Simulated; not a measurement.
Given this structure:

```yaml
crystal:
  lattice:
    - [3.62049, 0.00000, 0.00000]
    - [0.00000, 3.62049, 0.00000]
    - [0.00000, 0.00000, 5.27871]
  atoms:
    - { symbol: Zr, position: [0.50000, 0.50000, 0.50000] }
    - { symbol: Zr, position: [0.00000, 0.00000, 0.00000] }
    - { symbol: O, position: [0.00000, 0.50000, 0.69335] }
    - { symbol: O, position: [0.50000, 0.00000, 0.80665] }
    - { symbol: O, position: [0.50000, 0.00000, 0.30665] }
    - { symbol: O, position: [0.00000, 0.50000, 0.19335] }
```

**What crystal do these data define?**

Formula: ZrO₂. Space group P4_2/nmc (No. 137), lattice primitive tetragonal. It has 6 atoms to the cell (2 Zr, 4 O). The polyhedra are ZrO8 cubes; they share edges. Each Zr has eight O in a distorted cubic arrangement at 2.08 to 2.43 Å. About every O there are four Zr in a distorted tetrahedral arrangement at 2.08 to 2.43 Å. Some metal-metal contacts may not be counted. The bonds build a three-dimensional framework.

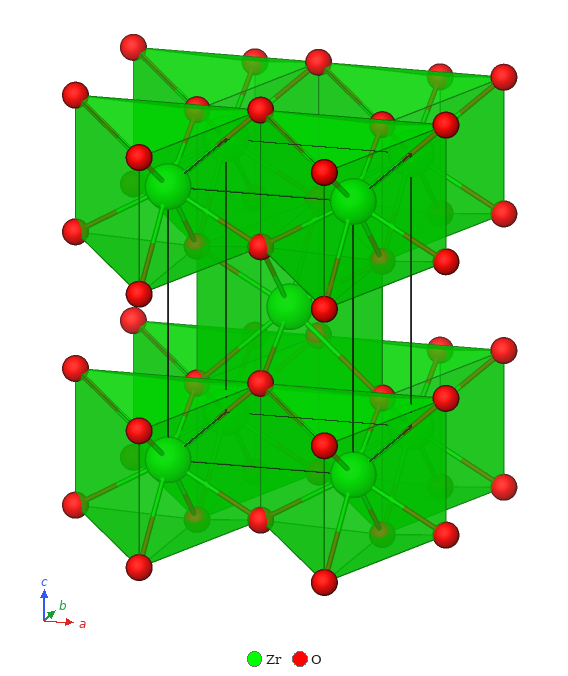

View slightly off an axis, drawn as a polyhedral model. Lines trace the edges of the conventional unit cell. Some neighbours outside the box are added. Colours: zirconium green, oxygen red.

Provenance: a structure listed in the Materials Project, with elements exchanged, so it need not be a known form of the compound. Earlier steps of the study may have refined or changed the cell and positions. A calculation with the program used it as input.

Run time: the run behind this (6 atoms in its input, 2 SCF iterations) took 12 s on one thread of Arm Neoverse V2, with a peak memory of 0.33 GiB. Launch command: `dft run input.yaml --threads 1 --pin off --max-ram 2560MiB --backend cpu --events-out ev --progress --plain --runs-dir out`. The host was shared with other jobs. The program was a development build.
